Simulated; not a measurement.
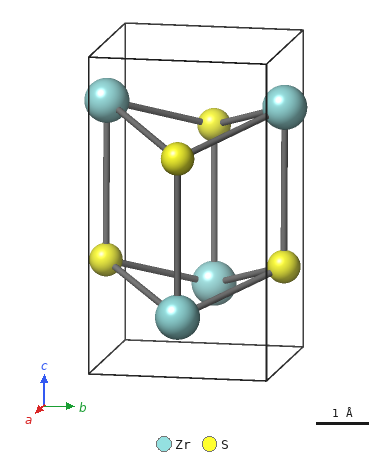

The image is a ball-and-stick drawing of a crystal, viewed slightly off an axis. Thin lines show the conventional unit cell, with boundary atoms drawn in all their periodic places.

> Work out the formula from the picture.

ZrS. The cell holds 2 Zr, 2 S, counting shared atoms by their share.

> Which Bravais lattice does it have?

Primitive monoclinic.

> What is the Hermann-Mauguin symbol of the space group?

Pm (No. 6), with Zr on 1b, Zr on 1a, S on 1b and S on 1a.

> What extended units do the bonds make?

The bonds build a three-dimensional framework.

The model was built from a structure as deposited in the Crystallography Open Database. The cell was then strained or its atoms displaced on purpose. It was the input of a calculation with the program.

At this level of theory the cell isn't at rest (stretched, at -6 GPa and force components up to 0.7 eV/Å), so its distances can differ from those at equilibrium, the more so the softer the solid.

Run time: the PBE single point behind this (4 atoms in its input) took 17 s on one thread (processor not recorded). The program was a development build.
